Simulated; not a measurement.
**Single-point calculation, with input and output: Cs15VCl16 (charge +1) (part 1 of 2)**

The run: single-point calculation of Cs15VCl16 (defect cell, 32 atoms in the cell, total charge +1). Method and program: DFT, PBE, plane waves, PAW, spin-polarised.

The structure derives from a Materials Project entry. Figures and captions count atoms from 1; the log counts them from 0 in places.

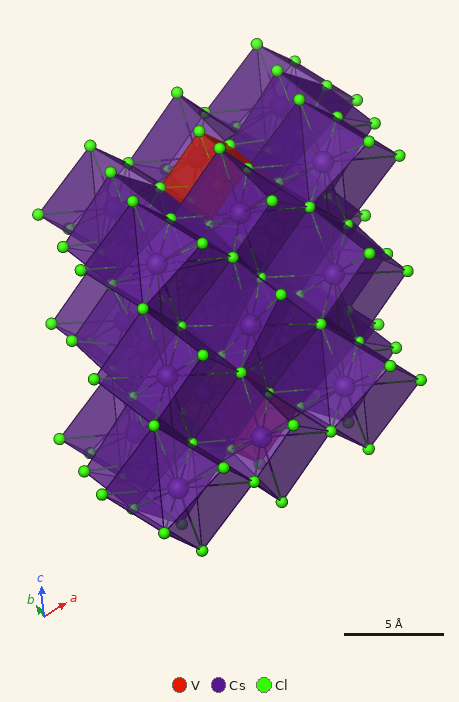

**Figure 1.** The structure (polyhedral view of the cell of the calculation, seen slightly off an axis; polyhedra are completed across the faces of the cell).

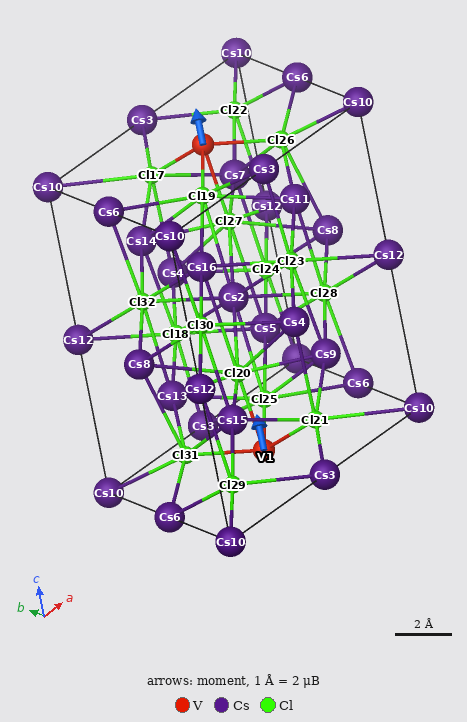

**Figure 2.** Magnetic moments of the sites as blue arrows (ball-and-stick view of the cell of the calculation, seen slightly off an axis; atoms are numbered from 1 in the order of the input); small moments hardly show. The run is collinear, so the axis drawn is arbitrary. Site moments: V1 (2.83 μB). They are counted near the atoms and needn't add up to the moment of the cell.

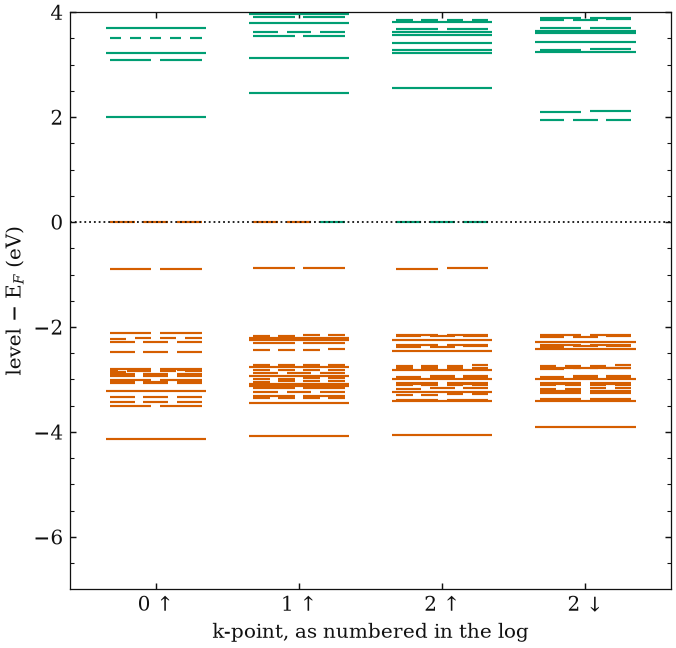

**Figure 3.** Kohn–Sham levels near the Fermi level (dotted) at the few k-points that the log prints; levels within 0.02 eV of each other stand side by side. The system is metallic on the full mesh.

The input and output of the run follow.

The input:
```yaml
crystal:
  lattice:
    - [8.4058580251, 8.4058580251, 0.0]
    - [8.4058580251, 0.0, -8.4058580251]
    - [0.0, 8.4058580251, -8.4058580251]
  atoms:
    - { symbol: V, position: [0.5, 0.5, 0.0], spin: 2.0 }
    - { symbol: Cs, position: [0.5, 0.5, 0.5] }
    - { symbol: Cs, position: [0.5, 0.0, 0.0] }
    - { symbol: Cs, position: [0.5, 0.0, 0.5] }
    - { symbol: Cs, position: [0.75, 0.75, 0.25] }
    - { symbol: Cs, position: [0.0, 0.5, 0.0] }
    - { symbol: Cs, position: [0.7469693786, 0.7469693786, 0.7530306214] }
    - { symbol: Cs, position: [0.0, 0.5, 0.5] }
    - { symbol: Cs, position: [0.7469693786, 0.2530306214, 0.2469693786] }
    - { symbol: Cs, position: [0.0, 0.0, 0.0] }
    - { symbol: Cs, position: [0.7469693786, 0.2530306214, 0.7530306214] }
    - { symbol: Cs, position: [0.0, 0.0, 0.5] }
    - { symbol: Cs, position: [0.2530306214, 0.7469693786, 0.2469693786] }
    - { symbol: Cs, position: [0.2530306214, 0.7469693786, 0.7530306214] }
    - { symbol: Cs, position: [0.2530306214, 0.2530306214, 0.2469693786] }
    - { symbol: Cs, position: [0.25, 0.25, 0.75] }
    - { symbol: Cl, position: [0.3954760267, 0.81357192, 0.8954760267] }
    - { symbol: Cl, position: [0.3911118232, 0.8696293923, 0.3696293923] }
    - { symbol: Cl, position: [0.3954760267, 0.3954760267, 0.8954760267] }
    - { symbol: Cl, position: [0.3954760267, 0.3954760267, 0.31357192] }
    - { symbol: Cl, position: [0.6045239733, 0.18642808, 0.1045239733] }
    - { symbol: Cl, position: [0.8696293923, 0.8696293923, 0.8911118232] }
    - { symbol: Cl, position: [0.6088881768, 0.1303706077, 0.6303706077] }
    - { symbol: Cl, position: [0.8696293923, 0.8696293923, 0.3696293923] }
    - { symbol: Cl, position: [0.6045239733, 0.6045239733, 0.1045239733] }
    - { symbol: Cl, position: [0.81357192, 0.3954760267, 0.8954760267] }
    - { symbol: Cl, position: [0.6045239733, 0.6045239733, 0.68642808] }
    - { symbol: Cl, position: [0.8696293923, 0.3911118232, 0.3696293923] }
    - { symbol: Cl, position: [0.1303706077, 0.1303706077, 0.1088881768] }
    - { symbol: Cl, position: [0.1303706077, 0.1303706077, 0.6303706077] }
    - { symbol: Cl, position: [0.18642808, 0.6045239733, 0.1045239733] }
    - { symbol: Cl, position: [0.1303706077, 0.6088881768, 0.6303706077] }
  host:
    lattice:
      - [4.2029290126, 0.0, 0.0]
      - [0.0, 4.2029290126, 0.0]
      - [0.0, 0.0, 4.2029290126]
    atoms:
      - { symbol: Cs, position: [0.0, 0.0, 0.0] }
      - { symbol: Cl, position: [0.5, 0.5, 0.5] }
total_charge: 1
basis:
  ecutwfc: 420
  xc_grid: 2
kpoints:
  mp_grid: { grid: [2, 2, 2], shift: [0.0, 0.0, 0.0] }
hamiltonian:
  xc: pbe
scf:
  occupations: { method: gaussian, width: 0.01 }
  eigensolver: { kind: davidson }
output:
  forces: true
  eigenvalues: true
magnetization:
  spin_polarized: true
```

Run as:
```bash
dft run input.yaml --threads 4 --pin off --max-ram 6144MiB --backend cpu --events-out ev --progress --plain --runs-dir out
```

Log:
```
Engine: dft, aarch64-unknown-linux-gnu
Pseudopotentials: kind: paw
Pseudopotential: V, paw, valence charge 13, recommended cutoff 420 eV (normal), V.paw
Pseudopotential: Cs, paw, valence charge 9, recommended cutoff 420 eV (normal), Cs.paw
Pseudopotential: Cl, paw, valence charge 7, recommended cutoff 420 eV (normal), Cl.paw
Functional definition: PBE
  parameter kappa = 0.804
  parameter beta = 0.06672455060314922
  exchange = pbe_x(kappa = kappa, mu = beta*pi^2/3)
  correlation = pbe_c(beta = beta)
Crystal: 32 atoms, lattice volume = 1187.890 Å³
Basis set: ecut = 420 eV, 23289 PW (Γ), exchange–correlation on 160×160×160 points (8 copies of the dense FFT grid, shifted against one another)
Bands: 163, of which v1, the nominal top of the filled ones, is band 130 counted from 1 (129 counted from 0)
Symmetry: 48 space group operations
Space group: Fm-3m (ITA 225), of the structure as read, at distance tolerance 1.1e-4 Å
Magnetic group: BNS 225.116 (UNI 1618), of the structure as read, at distance tolerance 1.1e-4 Å
k-points: 3 of 8
Non-local potential: V, projectors of the file, l = 0: 3, l = 1: 2, l = 2: 3, l = 3: 1
Non-local potential: Cs, projectors of the file, l = 0: 3, l = 1: 2, l = 2: 2, l = 3: 2
Non-local potential: Cl, projectors of the file, l = 0: 2, l = 1: 2, l = 2: 2
PAW form: soft (Blöchl's): semilocal exchange-correlation on the pseudo side does not see the compensation charge
PAW one-centre angular grid: V, 590 points (default); XC on 64 Gauss nodes
PAW one-centre angular grid: Cs, 194 points (default); XC on 64 Gauss nodes
PAW one-centre angular grid: Cl, 110 points (default); XC on 64 Gauss nodes
Initial density: superposition of atomic densities (chi_scale 0.1, normalization cell, long waves kept (reshape's long-wave potential 0.32 eV rms))
Starting moments: Σ|m| = 2 μB on 1 of 32 sites
Initial wavefunctions: pseudopotential atomic-orbital guess
Functional: x = pbe(κ = 0.804, μ = 0.2195149727645171), c = pbe(β = 0.06672455060314922)
iter 1 solved again at ethr=1.98e-2 eV; its pass at ethr=1.00e-1 eV (dr2=5.12e1 eV) is discarded
SCF iter   1: F=—  HF=-105321.598168 eV  |F-HF|=—  |Δ(HF+E_count)|=         —  Δρ=2.09e-2 (↑2.09e-2 ↓1.99e-2)  dr2=5.20e1  dr2_m=5.12e-1  M=2.750 μB ∫|m|=2.963 μB  β_m=0.30  ethr=1.98e-2  ⟨swp⟩=7.0  Hψ=5383  notcnv=0
Mixer restart at iter 1: flushing history
preconditioner: auto → Resta (q_TF=auto, 2.117 Å⁻¹)  ε∞=3.6  [insulator: Δε(μ)=0.023 eV  Ē_g=9.596 eV  σ=0.010 eV  W_gap=0.88  n_scr=180 (ndim 8)  ℏωp=15.4 eV  f_vac=0.000  D(μ)=21.21/eV (n_scr^D=112)  ε∞_Penn≈3.6]
spin=Collinear: Resta preconditioning applied to the charge; magnetization (m = ρ↑ − ρ↓) channel mixes plain (no charge-response kernel on spin).
SCF iter   2: F=—  HF=-105311.425849 eV  |F-HF|=—  |Δ(HF+E_count)|=    1.02e1  Δρ=1.51e-2 (↑1.51e-2 ↓1.17e-2)  dr2=1.65e1  dr2_m=6.23e-1  M=3.000 μB ∫|m|=3.199 μB  β_m=0.49  ethr=1.98e-2  ⟨swp⟩=5.7  Hψ=2074  notcnv=0
preconditioner: auto → Kerker (q_TF=auto, 2.117 Å⁻¹)  [metal: Δε(μ)=0.013 eV  Ē_g=10.425 eV  σ=0.010 eV  W_gap=0.48  n_scr=180 (ndim 8)  ℏωp=16.0 eV  f_vac=0.000  D(μ)=98.04/eV (n_scr^D=1138)]
spin=Collinear: Kerker preconditioning applied to the charge; magnetization (m = ρ↑ − ρ↓) channel mixes plain (no charge-response kernel on spin).
iter 3 solved again at ethr=5.44e-4 eV; its pass at ethr=6.35e-3 eV (dr2=1.41e0 eV) is discarded
SCF iter   3: F=—  HF=-105307.238507 eV  |F-HF|=—  |Δ(HF+E_count)|=    4.19e0  Δρ=4.04e-3 (↑4.04e-3 ↓3.87e-3)  dr2=1.41e0  dr2_m=9.42e-3  M=3.000 μB ∫|m|=3.194 μB  β_m=0.53  ethr=5.44e-4  ⟨swp⟩=11.5  Hψ=5203  notcnv=0  defer=1
SCF iter   4: F=—  HF=-105306.942961 eV  |F-HF|=—  |Δ(HF+E_count)|=   2.96e-1  Δρ=2.31e-3 (↑2.31e-3 ↓2.20e-3)  dr2=5.74e-1  dr2_m=3.29e-3  M=3.000 μB ∫|m|=3.248 μB  β_m=0.76  ethr=5.44e-4  ⟨swp⟩=7.0  Hψ=2097  notcnv=0  defer=2
SCF iter   5: F=—  HF=-105306.858729 eV  |F-HF|=—  |Δ(HF+E_count)|=   8.42e-2  Δρ=9.08e-4 (↑9.08e-4 ↓7.67e-4)  dr2=5.76e-2  dr2_m=8.79e-4  M=3.000 μB ∫|m|=3.288 μB  β_m=0.86  ethr=2.22e-4  ⟨swp⟩=9.7  Hψ=3004  notcnv=0  defer=15
SCF iter   6: F=—  HF=-105306.874346 eV  |F-HF|=—  |Δ(HF+E_count)|=   1.56e-2  Δρ=3.10e-4 (↑3.08e-4 ↓3.10e-4)  dr2=1.85e-2  dr2_m=3.60e-5  M=3.000 μB ∫|m|=3.303 μB  β_m=0.93  ethr=2.22e-5  ⟨swp⟩=10.3  Hψ=2834  notcnv=0  defer=6
SCF iter   7: F=—  HF=-105306.876390 eV  |F-HF|=—  |Δ(HF+E_count)|=   2.04e-3  Δρ=1.52e-4 (↑1.52e-4 ↓1.42e-4)  dr2=6.58e-3  dr2_m=5.77e-6  M=3.000 μB ∫|m|=3.302 μB  β_m=0.97  ethr=7.16e-6  ⟨swp⟩=7.7  Hψ=2524  notcnv=0  defer=13
SCF iter   8: F=—  HF=-105306.875668 eV  |F-HF|=—  |Δ(HF+E_count)|=   7.22e-4  Δρ=1.02e-4 (↑1.02e-4 ↓1.00e-4)  dr2=1.81e-3  dr2_m=4.07e-7  M=3.000 μB ∫|m|=3.300 μB  β_m=0.98  ethr=2.54e-6  ⟨swp⟩=9.5  Hψ=2924  notcnv=0  defer=6
SCF iter   9: F=—  HF=-105306.875323 eV  |F-HF|=—  |Δ(HF+E_count)|=   3.45e-4  Δρ=4.40e-5 (↑4.40e-5 ↓3.92e-5)  dr2=4.72e-4  dr2_m=1.14e-6  M=3.000 μB ∫|m|=3.300 μB  β_m=0.99  ethr=6.99e-7  ⟨swp⟩=7.7  Hψ=2197  notcnv=0  defer=6
SCF iter  10: F=—  HF=-105306.875302 eV  |F-HF|=—  |Δ(HF+E_count)|=   2.06e-5  Δρ=2.63e-5 (↑2.62e-5 ↓2.63e-5)  dr2=8.50e-5  dr2_m=1.43e-8  M=3.000 μB ∫|m|=3.301 μB  β_m=1.00  ethr=1.82e-7  ⟨swp⟩=7.2  Hψ=2525  notcnv=0  defer=5
SCF iter  11: F=—  HF=-105306.875292 eV  |F-HF|=—  |Δ(HF+E_count)|=   1.07e-5  Δρ=1.05e-5 (↑1.05e-5 ↓9.96e-6)  dr2=1.95e-5  dr2_m=1.71e-8  M=3.000 μB ∫|m|=3.301 μB  β_m=1.00  ethr=3.28e-8  ⟨swp⟩=6.2  Hψ=2328  notcnv=0  defer=5
SCF iter  12: F=—  HF=-105306.875289 eV  |F-HF|=—  |Δ(HF+E_count)|=   2.14e-6  Δρ=7.09e-6 (↑7.09e-6 ↓6.10e-6)  dr2=4.63e-6  dr2_m=3.15e-8  M=3.000 μB ∫|m|=3.301 μB  β_m=1.00  ethr=7.51e-9  ⟨swp⟩=6.8  Hψ=2103  notcnv=1  defer=3
SCF iter  13: F=—  HF=-105306.875289 eV  |F-HF|=—  |Δ(HF+E_count)|=   4.03e-7  Δρ=4.99e-6 (↑4.99e-6 ↓3.89e-6)  dr2=1.38e-6  dr2_m=1.89e-8  M=3.000 μB ∫|m|=3.301 μB  β_m=1.00  ethr=1.79e-9  ⟨swp⟩=4.3  Hψ=2290  notcnv=0  defer=3
SCF iter  14: F=—  HF=-105306.875289 eV  |F-HF|=—  |Δ(HF+E_count)|=   1.69e-7  Δρ=3.63e-6 (↑3.63e-6 ↓1.28e-6)  dr2=3.33e-7  dr2_m=2.37e-8  M=3.000 μB ∫|m|=3.301 μB  β_m=0.86  ethr=5.34e-10  ⟨swp⟩=4.2  Hψ=2048  notcnv=0  defer=3
SCF iter  15: F=—  HF=-105306.875289 eV  |F-HF|=—  |Δ(HF+E_count)|=   6.46e-8  Δρ=7.10e-7 (↑7.10e-7 ↓6.74e-7)  dr2=4.62e-8  dr2_m=1.63e-10  M=3.000 μB ∫|m|=3.301 μB  β_m=0.93  ethr=1.28e-10  ⟨swp⟩=4.7  Hψ=2163  notcnv=0  defer=3
SCF iter  16: F=-105306.875289 eV  HF=-105306.875289 eV  |F-HF|=6.01e-9  |Δ(HF+E_count)|=   5.94e-9  Δρ=2.73e-7 (↑2.73e-7 ↓2.50e-7)  dr2=1.33e-8  dr2_m=1.81e-11  M=3.000 μB ∫|m|=3.301 μB  ethr=1.78e-11  ⟨swp⟩=4.3  Hψ=2375  notcnv=0  defer=3
SCF 1 converged in 16 iterations: F = -105306.875289 eV  dr2 = 1.33e-8
  Residual-converged pass: ⟨swp⟩=2.2  Hψ=1780  notcnv=0  max |occ|·‖R‖ = 6.2e-6 eV (tolerance 6.7e-6 eV)  dr2=1.35e-8  dr2_m=1.97e-11  dr2_onsite=1.46e-10  max |Δocc| = 7.3e-11
  greatest PAW one-centre occupation: 0.999 electrons in one spin orbital (limit 2), on the V atom at site 0 (counted from 0), in its partial waves of l = 1
Symmetry: 12 space group operations
k-points: 4 of 8
Initial density: read from a saved state, or passed on in memory by an earlier SCF of this step, an earlier step, the calling program or the single point that the run made first
Starting moments: Σ|m| = 2 μB on 1 of 32 sites; this step starts from the density that it was given
Initial wavefunctions: those read from a saved state, or passed on in memory by an earlier step or the calling program
iter 1 solved again at ethr=5.20e-12 eV; its pass at ethr=3.86e-7 eV (dr2=1.35e-8 eV) is discarded
SCF iter   1: F=—  HF=-105306.875289 eV  |F-HF|=—  |Δ(HF+E_count)|=         —  Δρ=2.81e-7 (↑2.81e-7 ↓2.56e-7)  dr2=1.35e-8  dr2_m=2.03e-11  M=3.000 μB ∫|m|=3.301 μB  ethr=6.77e-12 (applied; sched 5.20e-12)  ⟨swp⟩=12.6  Hψ=6471  notcnv=0
preconditioner: auto → Kerker (q_TF=auto, 2.117 Å⁻¹)  [metal: Δε(μ)=0.005 eV  Ē_g=10.639 eV  σ=0.010 eV  W_gap=0.29  n_scr=180 (ndim 8)  ℏωp=16.0 eV  f_vac=0.001  D(μ)=132.30/eV (n_scr^D=1836)]
spin=Collinear: Kerker preconditioning applied to the charge; magnetization (m = ρ↑ − ρ↓) channel mixes plain (no charge-response kernel on spin).
SCF iter   2: F=-105306.875289 eV  HF=-105306.875289 eV  |F-HF|=1.53e-8  |Δ(HF+E_count)|=   4.45e-9  Δρ=3.86e-7 (↑3.86e-7 ↓3.26e-7)  dr2=1.73e-8  dr2_m=5.98e-11  M=3.000 μB ∫|m|=3.301 μB  ethr=5.74e-12 (applied; sched 5.20e-12)  ⟨swp⟩=4.0  Hψ=3347  notcnv=0
SCF 2 converged in 2 iterations: F = -105306.875289 eV  dr2 = 1.73e-8
Symmetry: 16 space group operations
iter 1 solved again at ethr=5.20e-12 eV; its pass at ethr=3.86e-7 eV (dr2=1.35e-8 eV) is discarded
```
